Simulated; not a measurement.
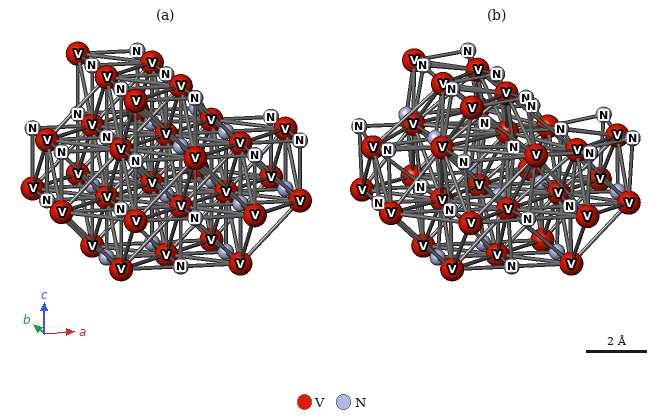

The structure of a slab of composition VN (cut from the Fm-3m phase) before (left) and after (right) a constrained relaxation, at one scale.

Style: ball-and-stick. Shown: the atoms within 5.8 Å of the atom that moves most (axes of the 1 × 2 repeat of the cell, outlined in the plane, without the vacuum (origin shifted)), slightly off an axis.

Case: stripe over 1 of 3 cells, two steps. 12 atoms are held fixed.

Method: DFT PBE, scalar-relativistic, plane waves, PAW.

Input file:
```yaml
crystal:
  lattice:
    - [12.3497540943, 0.0, 0.0]
    - [0.0, 4.1165846981, 0.0]
    - [0.0, 0.0, 18.1748770472]
  atoms:
    - { symbol: V, position: [0.0, 0.0, 0.0825315074] }
    - { symbol: "N", position: [0.1666666667, 0.0, 0.0825315074] }
    - { symbol: V, position: [0.0, 0.5, 0.195780821] }
    - { symbol: "N", position: [0.1666666667, 0.5, 0.195780821] }
    - { symbol: V, position: [0.1666666667, 0.0, 0.195780821] }
    - { symbol: "N", position: [0.0, 0.0, 0.195780821] }
    - { symbol: V, position: [0.1666666667, 0.5, 0.0825315074] }
    - { symbol: "N", position: [0.0, 0.5, 0.0825315074] }
    - { symbol: V, position: [0.3333333333, 0.0, 0.0825315074] }
    - { symbol: "N", position: [0.5, 0.0, 0.0825315074] }
    - { symbol: V, position: [0.3333333333, 0.5, 0.195780821] }
    - { symbol: "N", position: [0.5, 0.5, 0.195780821] }
    - { symbol: V, position: [0.5, 0.0, 0.195780821] }
    - { symbol: "N", position: [0.3333333333, 0.0, 0.195780821] }
    - { symbol: V, position: [0.5, 0.5, 0.0825315074] }
    - { symbol: "N", position: [0.3333333333, 0.5, 0.0825315074] }
    - { symbol: V, position: [0.6666666667, 0.0, 0.0825315074] }
    - { symbol: "N", position: [0.8333333333, 0.0, 0.0825315074] }
    - { symbol: V, position: [0.6666666667, 0.5, 0.195780821] }
    - { symbol: "N", position: [0.8333333333, 0.5, 0.195780821] }
    - { symbol: V, position: [0.8333333333, 0.0, 0.195780821] }
    - { symbol: "N", position: [0.6666666667, 0.0, 0.195780821] }
    - { symbol: V, position: [0.8333333333, 0.5, 0.0825315074] }
    - { symbol: "N", position: [0.6666666667, 0.5, 0.0825315074] }
    - { symbol: V, position: [0.0, 0.0, 0.3090301345] }
    - { symbol: "N", position: [0.1666666667, 0.0, 0.3090301345] }
    - { symbol: V, position: [0.1666666667, 0.5, 0.3090301345] }
    - { symbol: "N", position: [0.0, 0.5, 0.3090301345] }
    - { symbol: V, position: [0.3333333333, 0.0, 0.3090301345] }
    - { symbol: "N", position: [0.5, 0.0, 0.3090301345] }
    - { symbol: V, position: [0.5, 0.5, 0.3090301345] }
    - { symbol: "N", position: [0.3333333333, 0.5, 0.3090301345] }
    - { symbol: V, position: [0.6666666667, 0.0, 0.3090301345] }
    - { symbol: "N", position: [0.8333333333, 0.0, 0.3090301345] }
    - { symbol: V, position: [0.8333333333, 0.5, 0.3090301345] }
    - { symbol: "N", position: [0.6666666667, 0.5, 0.3090301345] }
    - { symbol: V, position: [0.0, 0.5, 0.422279448] }
    - { symbol: "N", position: [0.1666666667, 0.5, 0.422279448] }
    - { symbol: V, position: [0.1666666667, 0.0, 0.422279448] }
    - { symbol: "N", position: [0.0, 0.0, 0.422279448] }
basis:
  ecutwfc: 420
kpoints:
  mp_grid: { grid: [3, 8, 1] }
hamiltonian:
  xc: pbe
scf:
  occupations: { method: gaussian, width: 0.1 }
output:
  forces: true
  eigenvalues: true
  populations: true
  write_density: true
  write_potential: true
  elf: true
  volumetric_format: npy
relax:
  adjacent_minimum: "off"
  f_tol: 0.02
  max_steps: 45
  constraints: [{ sites: [0, 1, 6, 7, 8, 9, 14, 15, 16, 17, 22, 23] }]
efield:
  axis: 3
  dipole_correction: true
  ramp_width: 0.04
```

Command:
```bash
dft run input.yaml --threads 4 --pin off --max-ram 11264MiB --backend cpu --events-out ev --progress --plain --runs-dir out
```

What changed between the two?

The largest moves, 0.35 Å, are those of V25 and V27. V27 goes at 78° to the normal (+c side). By element the largest moves are V 0.35 Å, N 0.17 Å. The cell stays as it was. Among the contacts that change: V25–V27 2.911 → 3.425 Å, V25–N26 2.058 → 2.482 Å, V13–V29 2.911 → 2.606 Å, V29–V39 2.911 → 3.181 Å. Bond angles that change, for instance: V29–N32–V29 180.0° → 162.4°, V39–N38–V39 180.0° → 163.3°, V25–N28–V25 180.0° → 164.7°. The energy falls by 3.003 eV per cell of the calculation in 8 accepted moves (9 points after the start). The largest force component left free by the constraints goes from 3 to 0.0069 eV/Å. The line search rejected the trial step at point 7 of the run, counted from 0. The run took 16 min on 4 threads of Arm Neoverse V2, with other jobs on the host, peak memory 4.3 GiB.
